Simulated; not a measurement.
Consider TlAsF$_{6}$.

Space group R-3; not relaxed (largest force 0.5 eV/Å); the calculation finds a residual pressure of about 5 GPa at this fixed cell. The cell comes from a database of computed structures, not from a measurement.

The calculation's input:

```
crystal:
  lattice:
    - [3.7207238988, 2.1481609445, 2.4827232757]
    - [-3.7207238988, 2.1481609445, 2.4827232757]
    - [0.0, -4.2963218891, 2.4827232757]
  atoms:
    - { symbol: Tl, position: [0.0, 0.0, 0.0] }
    - { symbol: As, position: [0.5, 0.5, 0.5] }
    - { symbol: F, position: [0.6980481, 0.78949823, 0.42303816] }
    - { symbol: F, position: [0.78949823, 0.42303816, 0.6980481] }
    - { symbol: F, position: [0.21050177, 0.57696184, 0.3019519] }
    - { symbol: F, position: [0.42303816, 0.6980481, 0.78949823] }
    - { symbol: F, position: [0.57696184, 0.3019519, 0.21050177] }
    - { symbol: F, position: [0.3019519, 0.21050177, 0.57696184] }
basis:
  ecutwfc: 420
  fft_grid_basis: typed
kpoints:
  mp_grid: { grid: [6, 6, 6] }
hamiltonian:
  xc: pbe
  pseudopotentials: { kind: paw }
scf:
  occupations: { method: gaussian, width: 0.05 }
output:
  forces: true
  stress: true
  eigenvalues: true
  bader: true
  write_density: true
  volumetric_format: npy
  elf: true
```

Launched as:

```sh
dft run input.yaml --threads 1 --pin off --max-ram 3072MiB --backend cpu --events-out ev --progress --plain --runs-dir out
```

The picture shows the conventional cell (a = 7.44 Å, b = 7.44 Å, c = 7.45 Å, α = 90.00°, β = 90.00°, γ = 120.00°).

Level of theory: DFT PBE, scalar-relativistic, plane waves, PAW.

Q: Predict the deformation density (crystal less neutral atoms): where will charge gather?

A: As–F (1.75 Å): Δρ is +0.09 e/Å³ at the midpoint, with a peak of 0.25 e/Å³ 0.7 Å from F: bond charge of a polar bond.
- Over the whole cell, outside the masked cores, the largest gain, 0.25 e/Å³, lies 0.7 Å from a fluorine nucleus and 1.1 Å from an arsenic one, and the largest loss lies at the edge of the masked core of As.
- In all about 0.22 e an atom is rearranged against the free atoms.
- Bader charges: Tl +0.95, As +3.13 and F −0.68 e.

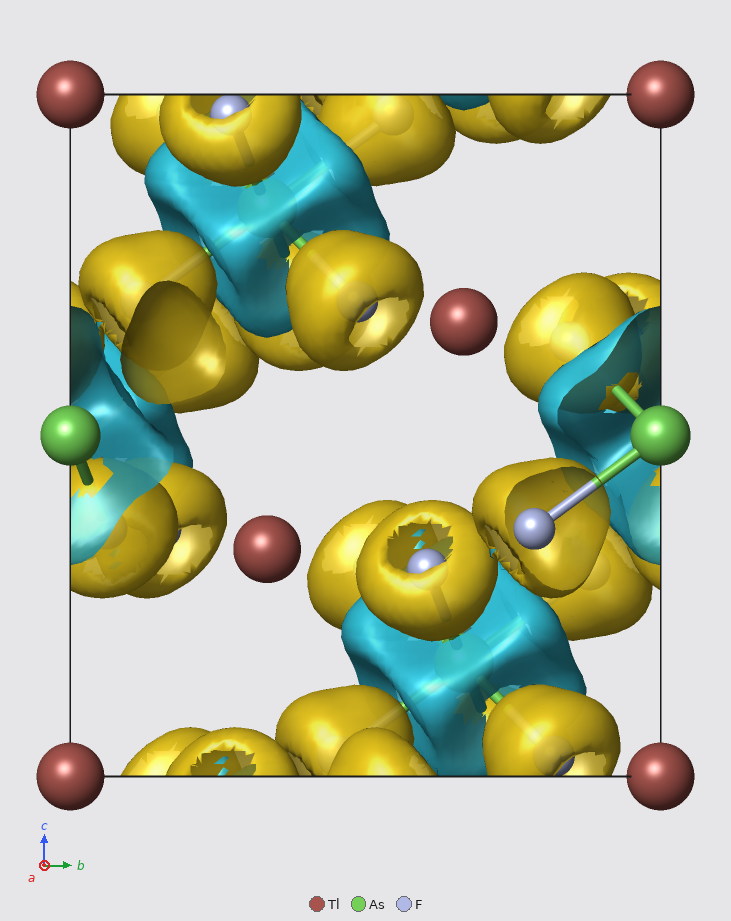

Computed deformation density: yellow surfaces at +0.06 and cyan ones at −0.06 e/Å³, in the conventional cell seen along the a axis (the regions close to the nuclei are left out).

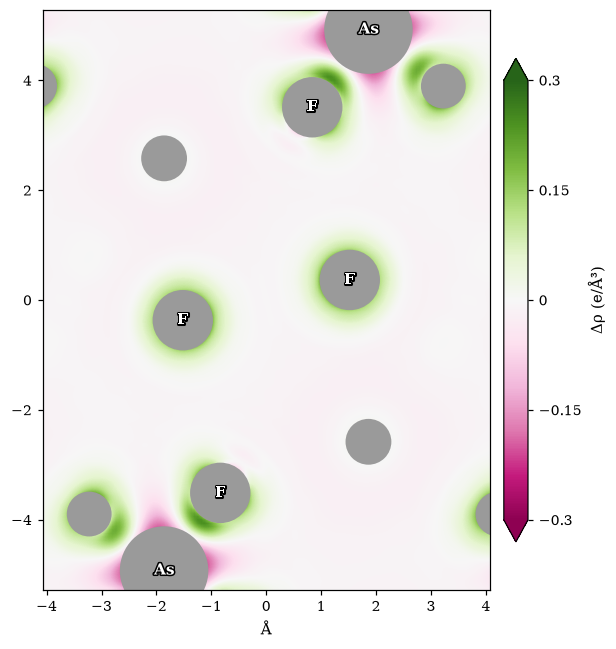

Computed deformation density: a map on the (011) plane of the conventional cell, with grey discs over the atomic cores.

Cores are masked to 0.9 Å (Tl), 0.8 Å (As) and 0.6 Å (F).

In a PAW calculation such maps are meaningful between the atoms, not at the nuclei.

Cost of the run: 97 s on 1 thread of Arm Neoverse N1, with other jobs on the host, peak memory 0.45 GiB.
